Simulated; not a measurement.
# Calculations on Cd

**1. Scan**

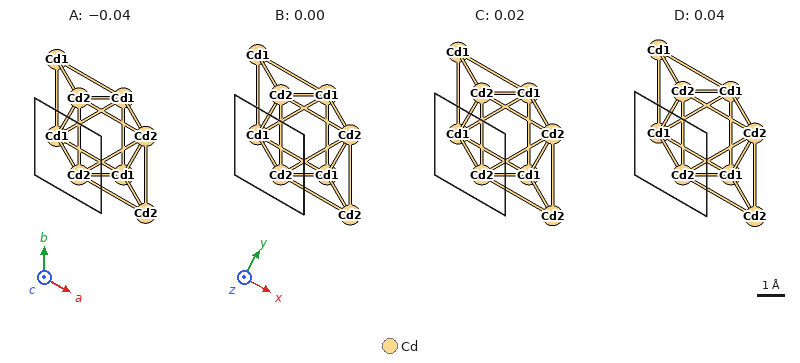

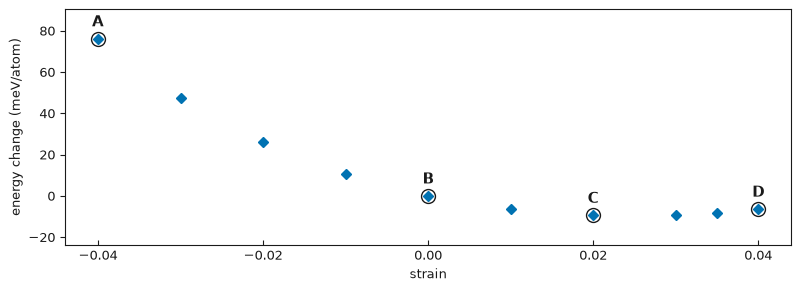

Crystalline Cd (P6_3/mmc): the cell is strained equally along x and y, with the atoms kept at their fractional coordinates. x, y and z are the Cartesian axes of the input. The lettered frames are marked on the plot. Style: ball-and-stick. Shown: the cell of the calculation, repeated 2 × 2 × 1 with one cell outlined, along the c axis.

These are results of an electronic-structure code, DFT PBE, scalar-relativistic, plane waves, PAW, not measurements. (plane-wave cutoff 420 eV; k-point mesh 18 × 18 × 8; occupations gaussian; smearing width 0.15 eV; no spin polarisation). Energies (free energies at the smearing named) are counted from the cell as listed in its source, which wasn't relaxed.

What does the scan show?

Answer. Of the computed points the lowest is at the strain 0.02, −9.4 meV/atom. The end points stand at 76.1 meV/atom (−0.04) and −6.4 meV/atom (0.04). The unrelaxed reference is under a pressure of 2.9 GPa, which tilts the curve. The distortion keeps the space group P6_3/mmc. At the strain −0.04 the cell of the drawing goes a 2.979 → 2.860 Å, b 2.979 → 2.860 Å.

**2. Scan**

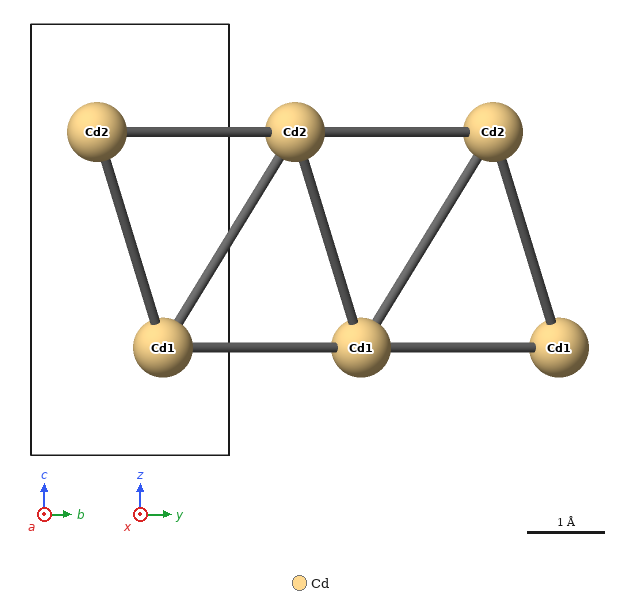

Energy scan for a crystal of Cd (P6_3/mmc), in which the cell is strained equally along x and y and separately along z, with the atoms kept at their fractional coordinates. x, y and z are the Cartesian axes of the input. The picture shows the reference cell. The picture is a ball-and-stick view of the cell of the calculation, repeated 2 × 3 × 1 with one cell outlined, seen along the a axis.

Computed with DFT PBE, scalar-relativistic, plane waves, PAW. Settings: plane-wave cutoff 420 eV; k-point mesh 18 × 18 × 8; occupations gaussian; smearing width 0.15 eV; no spin polarisation. Energies (free energies at the smearing named) are counted from the cell as listed in its source, which wasn't relaxed.

```
Cd
1.0
     2.97887    0.00000    0.00000
    -1.48944    2.57978    0.00000
     0.00000    0.00000    5.61765
Cd
2
Direct
  0.33333 0.66667 0.25000
  0.66667 0.33333 0.75000
```

Q: Predict the energy profile on a grid with rows −0.050, −0.025, 0.000, 0.025, 0.050 and columns −0.050, −0.025, 0.000, 0.025, 0.050 (strain along x and y; strain along z).

A: Rows: strain along x and y; columns: strain along z; values in meV/atom.

|  | −0.050 | −0.025 | 0.000 | 0.025 | 0.050 |
| --- | --- | --- | --- | --- | --- |
| −0.050 | 173.6 | 138.2 | 112.9 | 95.7 | 84.3 |
| −0.025 | 80.4 | 54.7 | 35.8 | 24.1 | 18.2 |
| 0.000 | 27.6 | 10.8 | 0.0 | −6.5 | −8.4 |
| 0.025 | 3.8 | −5.7 | −9.7 | −9.6 | −6.6 |
| 0.050 | −0.6 | −2.5 | −1.1 | 3.9 | 11.6 |

In pairs of (strain along x and y; strain along z): the lowest computed point lies at (0.025, 0.000) (−9.7 meV/atom), the highest at (−0.050, −0.050) (173.6 meV/atom). The valley is tilted: raising the in-plane strain is made harder by raising the strain along z. Over the ranges scanned the energy rises more along the first axis, the in-plane strain. The pressure runs from −2.9 GPa at (0.050, 0.050) to 17.4 GPa at (−0.050, −0.050).

**3. Energy map**

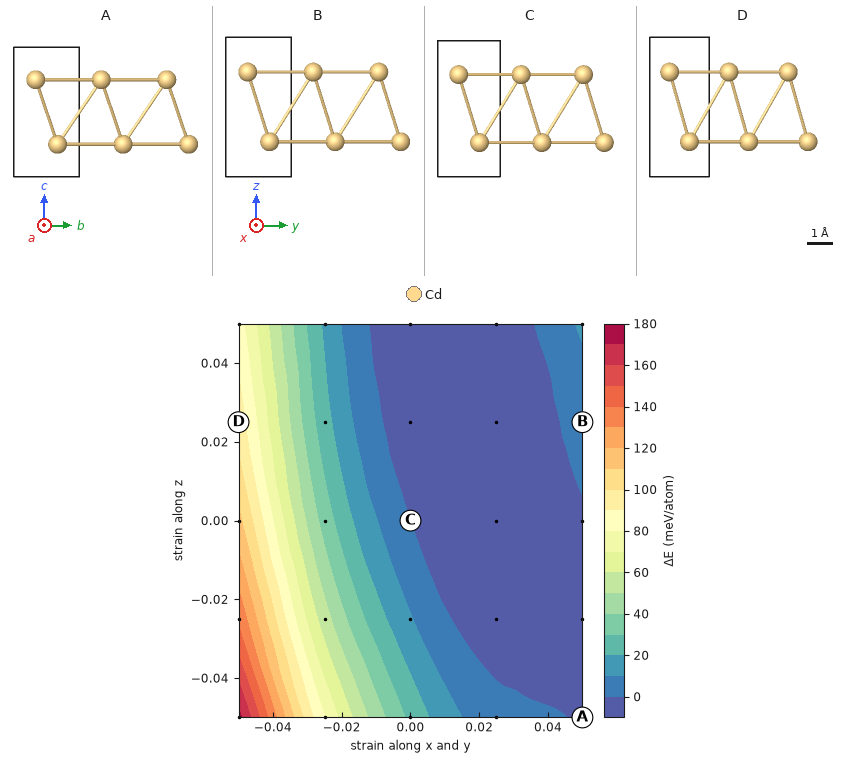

A scan of a crystal of Cd (P6_3/mmc): the cell is strained equally along x and y and separately along z, with the atoms kept at their fractional coordinates. x, y and z are the Cartesian axes of the input. The map is interpolated between the computed points (dots). The lettered frames are marked on it. Style: ball-and-stick. Shown: the cell of the calculation, repeated 2 × 3 × 1 with one cell outlined, along the a axis.

The calculation used DFT PBE, scalar-relativistic, plane waves, PAW. (plane-wave cutoff 420 eV; k-point mesh 18 × 18 × 8; occupations gaussian; smearing width 0.15 eV; no spin polarisation). Energies (free energies at the smearing named) are counted from the cell as listed in its source, which wasn't relaxed.

Describe the energy landscape.

In pairs of (strain along x and y; strain along z): the lowest computed point lies at (0.025, 0.000) (−9.7 meV/atom), the highest at (−0.050, −0.050) (173.6 meV/atom). The valley is tilted: raising the in-plane strain is made harder by raising the strain along z. Over the ranges scanned the energy rises more along the first axis, the in-plane strain. The pressure runs from −2.9 GPa at (0.050, 0.050) to 17.4 GPa at (−0.050, −0.050). The frames lie at A (0.050, −0.050): −0.6 meV/atom, B (0.050, 0.025): 3.9 meV/atom, C (0.000, 0.000): 0.0 meV/atom, D (−0.050, 0.025): 95.7 meV/atom.

Timing: 34 of the runs behind this (PBE single point; inputs of 2 atoms) took 5 to 8.7 s of wall time each (median 6.4 s), on one thread of Arm Neoverse V2. Launch command: `dft run input.yaml --threads 1 --pin off --max-ram 2560MiB --backend cpu --events-out ev --progress --plain --runs-dir out`. The hosts were shared, and the program was a development build.
